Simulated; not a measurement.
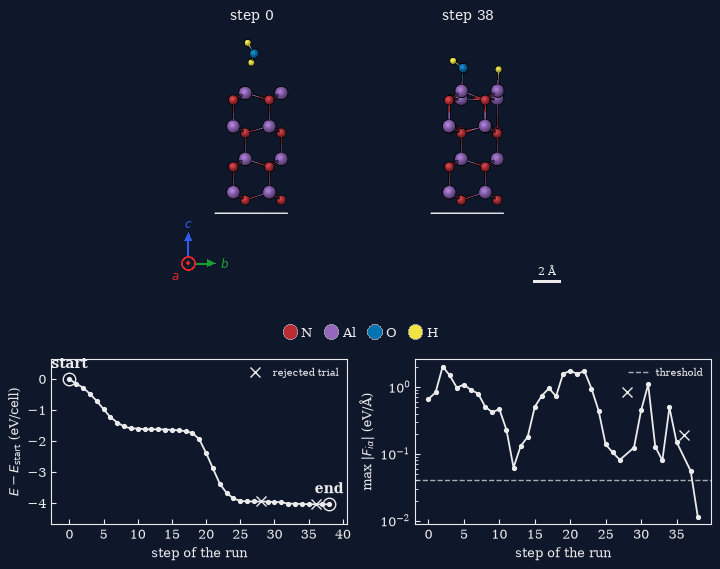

First and last geometry of a constrained relaxation of a slab of composition Al₁₆H₂N₁₆O (cut from the P6_3mc phase), with the history of the run. Style: ball-and-stick. Shown: the cell of the calculation, outlined in the plane, without the vacuum (origin shifted), along the a axis.

Case: 1 H2O a cell, tilted, over a bridge N-N site. The slab is the (0 0 1) face of AlN with H2O on it. 16 atoms are held fixed.

Theory: DFT PBE+D3(BJ), scalar-relativistic, plane waves, PAW.

Input
```yaml
crystal:
  lattice:
    - [6.2188310381, 0.0, 0.0]
    - [-3.109415519, 5.3856656608, 0.0]
    - [0.0, 0.0, 27.5464460751]
  atoms:
    - { symbol: "N", position: [0.1666666667, 0.3333333333, 0.290418589] }
    - { symbol: "N", position: [0.1666666667, 0.8333333333, 0.290418589] }
    - { symbol: "N", position: [0.6666666667, 0.3333333333, 0.290418589] }
    - { symbol: "N", position: [0.6666666667, 0.8333333333, 0.290418589] }
    - { symbol: Al, position: [0.3333333333, 0.1666666667, 0.3117668686] }
    - { symbol: Al, position: [0.3333333333, 0.6666666667, 0.3117668686] }
    - { symbol: Al, position: [0.8333333333, 0.1666666667, 0.3117668686] }
    - { symbol: Al, position: [0.8333333333, 0.6666666667, 0.3117668686] }
    - { symbol: "N", position: [0.3333333333, 0.1666666667, 0.3807893131] }
    - { symbol: "N", position: [0.3333333333, 0.6666666667, 0.3807893131] }
    - { symbol: "N", position: [0.8333333333, 0.1666666667, 0.3807893131] }
    - { symbol: "N", position: [0.8333333333, 0.6666666667, 0.3807893131] }
    - { symbol: Al, position: [0.1666666667, 0.3333333333, 0.4021375928] }
    - { symbol: Al, position: [0.1666666667, 0.8333333333, 0.4021375928] }
    - { symbol: Al, position: [0.6666666667, 0.3333333333, 0.4021375928] }
    - { symbol: Al, position: [0.6666666667, 0.8333333333, 0.4021375928] }
    - { symbol: "N", position: [0.1666666667, 0.3333333333, 0.4730979194] }
    - { symbol: "N", position: [0.1666666667, 0.8333333333, 0.4730979194] }
    - { symbol: "N", position: [0.6666666667, 0.3333333333, 0.4730979194] }
    - { symbol: "N", position: [0.6666666667, 0.8333333333, 0.4730979194] }
    - { symbol: Al, position: [0.3333333333, 0.1666666667, 0.490707849] }
    - { symbol: Al, position: [0.3333333333, 0.6666666667, 0.490707849] }
    - { symbol: Al, position: [0.8333333333, 0.1666666667, 0.490707849] }
    - { symbol: Al, position: [0.8333333333, 0.6666666667, 0.490707849] }
    - { symbol: "N", position: [0.3333333333, 0.1666666667, 0.5626010917] }
    - { symbol: "N", position: [0.3333333333, 0.6666666667, 0.5626010917] }
    - { symbol: "N", position: [0.8333333333, 0.1666666667, 0.5626010917] }
    - { symbol: "N", position: [0.8333333333, 0.6666666667, 0.5626010917] }
    - { symbol: Al, position: [0.1666666667, 0.3333333333, 0.5813585216] }
    - { symbol: Al, position: [0.1666666667, 0.8333333333, 0.5813585216] }
    - { symbol: Al, position: [0.6666666667, 0.3333333333, 0.5813585216] }
    - { symbol: Al, position: [0.6666666667, 0.8333333333, 0.5813585216] }
    - { symbol: O, position: [1.2146417649, 0.4560271299, 0.6882180414] }
    - { symbol: H, position: [1.1232523831, 0.3673164846, 0.7178625189] }
    - { symbol: H, position: [1.0833333333, 0.4166666667, 0.6637647962] }
basis:
  ecutwfc: 420
kpoints:
  mp_grid: { grid: [3, 3, 1] }
hamiltonian:
  xc: pbe
  dispersion: d3bj
scf:
  occupations: { method: gaussian, width: 0.05 }
output:
  forces: true
  eigenvalues: true
relax:
  adjacent_minimum: "off"
  f_tol: 0.04
  max_steps: 100
  constraints: [{ sites: [0, 1, 2, 3, 4, 5, 6, 7, 8, 9, 10, 11, 12, 13, 14, 15] }]
efield:
  axis: 3
  dipole_correction: true
  ramp_width: 0.04
```

Run as
```bash
dft run input.yaml --threads 2 --pin off --max-ram 5120MiB --backend cpu --events-out ev --progress --plain --runs-dir out
```

Question: Read the history and describe the run.

Answer: It converged. The atom that moves furthest is H35 (2.54 Å at 79° to the normal (−c side)). By element the largest moves are H 2.54 Å, O 1.21 Å, Al 0.43 Å, N 0.09 Å. The cell doesn't change. Near-neighbour distances that change, for instance: O33–H35 0.990 → 3.171 Å, Al30–H35 3.285 → 1.599 Å, Al29–O33 3.018 → 1.727 Å, N20–Al32 2.982 → 2.473 Å. New near contacts form, among them: Al29–O33 (3.02 → 1.73 Å), Al30–H35 (3.29 → 1.60 Å). Near contacts open, among them: O33–H35 (0.99 → 3.17 Å). Among the angles between lasting bonds that change: Al23–N27–Al31 106.1° → 93.0°, Al24–N28–Al32 106.1° → 93.6°, Al21–N25–Al31 106.1° → 94.6°. Over 36 accepted moves (38 points after the start) the energy falls by 4.034 eV per cell of the calculation. The largest force component left free by the constraints goes from 0.66 to 0.011 eV/Å. The line search rejected the trial steps at points 28, 36 of the run, counted from 0. Cost: 29 min on 2 threads of Intel(R) Xeon(R) Platinum 8259CL CPU @ 2.50GHz (Skylake/Cascade Lake) (shared host), peak memory 1.7 GiB.

| step | E − E(0), meV/atom | largest force component, eV/Å | note |
| --- | --- | --- | --- |
| 0 | 0.00 | 0.6596 |  |
| 1 | -4.37 | 0.8276 |  |
| 2 | -7.78 | 2.0186 |  |
| 3 | -13.59 | 1.4886 |  |
| 4 | -20.15 | 0.9763 |  |
| 5 | -27.67 | 1.0863 |  |
| 6 | -35.03 | 0.8985 |  |
| 7 | -39.98 | 0.7977 |  |
| 8 | -43.63 | 0.5062 |  |
| 9 | -45.36 | 0.4182 |  |
| 10 | -45.56 | 0.4657 |  |
| 11 | -46.07 | 0.2286 |  |
| 13 | -46.25 | 0.1297 |  |
| 14 | -46.43 | 0.1794 |  |
| 16 | -47.20 | 0.7407 |  |
| 17 | -47.94 | 0.9558 |  |
| 19 | -55.45 | 1.5799 |  |
| 20 | -68.05 | 1.7374 |  |
| 22 | -96.34 | 1.7257 |  |
| 23 | -104.92 | 0.9442 |  |
| 25 | -112.24 | 0.1382 |  |
| 26 | -112.58 | 0.1046 |  |
| 28 | -112.55 | 0.8280 | rejected |
| 29 | -112.83 | 0.1240 |  |
| 31 | -113.32 | 1.0902 |  |
| 32 | -114.62 | 0.1275 |  |
| 34 | -114.97 | 0.4929 |  |
| 35 | -115.19 | 0.1506 |  |
| 37 | -115.23 | 0.0553 |  |
| 38 | -115.26 | 0.0114 |  |

Limits of the set-up: the periodic images lie only 6.2 Å apart, so the values are limited by the cell's size.
